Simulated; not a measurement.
Consider InSe.

The calculation's input:

```
crystal:
  lattice:
    - [4.0444327089, -0.00242134, 0.0260611521]
    - [-2.0243132964, 3.4757551227, -0.041245059]
    - [0.1162390241, -0.1453114403, 18.0026159782]
  atoms:
    - { symbol: In, position: [-0.0057618654, 0.9962920647, 0.5772397087] }
    - { symbol: In, position: [0.0151851568, 1.0115920109, 0.421343229] }
    - { symbol: In, position: [0.348971722, 0.6725538885, 0.9257093348] }
    - { symbol: In, position: [0.3224185782, 0.672869482, 0.0776400718] }
    - { symbol: Se, position: [0.6607763074, 0.3214025148, 0.8529749008] }
    - { symbol: Se, position: [0.6697400391, 0.3339657804, 0.1468046079] }
    - { symbol: Se, position: [0.3234882378, 0.663203776, 0.6476350589] }
    - { symbol: Se, position: [0.3318484908, 0.6614538162, 0.3506530881] }
basis:
  ecutwfc: 420
kpoints:
  mp_grid: { grid: [12, 12, 2] }
hamiltonian:
  xc: pbesol
scf:
  occupations: { method: gaussian, width: 0.05 }
output:
  forces: true
  stress: true
  eigenvalues: true
  write_density: true
  write_potential: true
  elf: true
  volumetric_format: npy
```

Run with:

```sh
dft run input.yaml --threads 2 --pin off --max-ram 5120MiB --backend cpu --events-out ev --progress --plain --runs-dir out
```

Below, planes, directions and counts refer to the conventional cell (a = 4.02 Å, b = 4.02 Å, c = 18.00 Å, α = 88.83°, β = 89.57°, γ = 60.40°).

Space group P1; a structure from a database of computed crystals, not necessarily the ambient phase; changed on purpose from its base cell (all atoms moved at random (sigma 0.03 A a component), cell strained at random (sigma 0.01)); not relaxed (largest force 0.6 eV/Å).

Level of theory: DFT PBEsol, scalar-relativistic, plane waves, PAW.

What will maps of the valence pseudo-density and electron localisation function show?

In–Se (2.60 Å): ρ is about 0.44 e/Å³ halfway; the ELF is about 0.50 at the midpoint.
In–In (2.74 Å): ρ at the midpoint is about 0.36 e/Å³; the ELF reaches about 0.55 near the midpoint.
In–Se (2.61 Å): ρ at the midpoint is about 0.43 e/Å³; the ELF is about 0.50 at the midpoint.
In–In (2.81 Å): the density is about 0.33 e/Å³ at the midpoint; the ELF reaches about 0.55 near the midpoint.

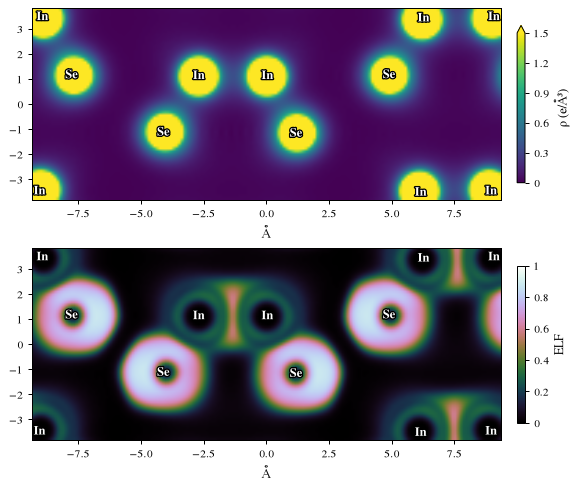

Computed valence pseudo-density and electron localisation function on the (11̄0) plane of the conventional cell, in this order. 

The PBEsol single point behind this (8 atoms in its input) took 2.5 min on 2 threads of Arm Neoverse V2, with a peak memory of 1.7 GiB. The host was shared with other jobs. The program was a development build.
